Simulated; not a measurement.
Consider Ti2Te2P.

Input file:

```
crystal:
  lattice:
    - [1.8251794314, 1.053767836, 9.9444565052]
    - [-1.8251794314, 1.053767836, 9.9444565052]
    - [0.0, -2.107535672, 9.9444565052]
  atoms:
    - { symbol: Ti, position: [0.62216263, 0.62216263, 0.62216263] }
    - { symbol: Ti, position: [0.37783737, 0.37783737, 0.37783737] }
    - { symbol: Te, position: [0.22825275, 0.22825275, 0.22825275] }
    - { symbol: Te, position: [0.77174725, 0.77174725, 0.77174725] }
    - { symbol: P, position: [0.0, 0.0, 0.0] }
basis:
  ecutwfc: 420
kpoints:
  mp_grid: { grid: [12, 12, 12] }
hamiltonian:
  xc: pbesol
scf:
  occupations: { method: gaussian, width: 0.1 }
output:
  forces: true
  stress: true
  eigenvalues: true
  write_density: true
  write_potential: true
  elf: true
  volumetric_format: npy
relax:
  adjacent_minimum: "off"
  f_tol: 0.005
  max_steps: 80
  cell: { stress_tol: 0.05 }
```

Launched as:

```sh
dft run input.yaml --threads 2 --pin off --max-ram 5120MiB --backend cpu --events-out ev --progress --plain --runs-dir out
```

Below, planes, directions and counts refer to the conventional cell (a = 3.60 Å, b = 3.60 Å, c = 28.16 Å, α = 90.00°, β = 90.00°, γ = 120.00°).

The fields are those of the run's last geometry, not of the input's.

Space group R-3m; a structure from a database of computed crystals, not necessarily the ambient phase; computed without spin polarisation.

Level of theory: DFT PBEsol, scalar-relativistic, plane waves, PAW.

What can the converged valence pseudo-density and electron localisation function tell about the bonding?

Ti–P (2.45 Å): the density is about 0.41 e/Å³ at the midpoint; the ELF peaks at about 0.80 in the valence shell of P, 0.9 Å from its nucleus, and is about 0.40 at the midpoint.
Ti–Te (2.75 Å): the density is about 0.36 e/Å³ at the midpoint; the ELF peaks at about 0.65 in the valence shell of Te, 1.2 Å from its nucleus, and is about 0.60 at the midpoint.

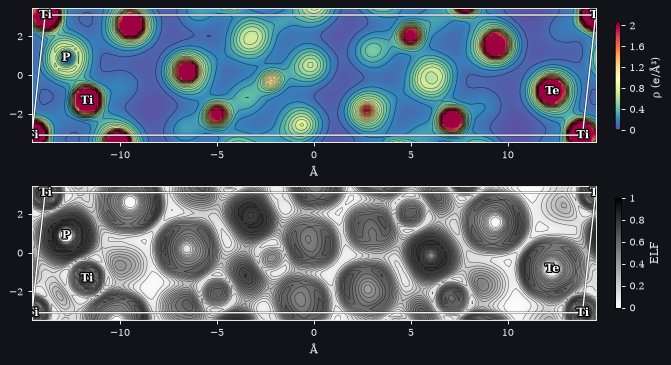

Computed valence pseudo-density and electron localisation function on the (111) plane of the conventional cell, in this order. Atoms just off the plane (Ti, 0.4 Å away, Te, 0.3 Å away and P, 0.5 Å away) can leave unmarked features too.

The density is the valence pseudo-density of a PAW calculation; it isn't the true density close to the nuclei.

The PBEsol cell relaxation behind this (5 atoms in its input) took 3.1 min on 2 threads of virtual AMD Turin (Zen 5), with a peak memory of 0.9 GiB. The host was shared, and the program was a development build.
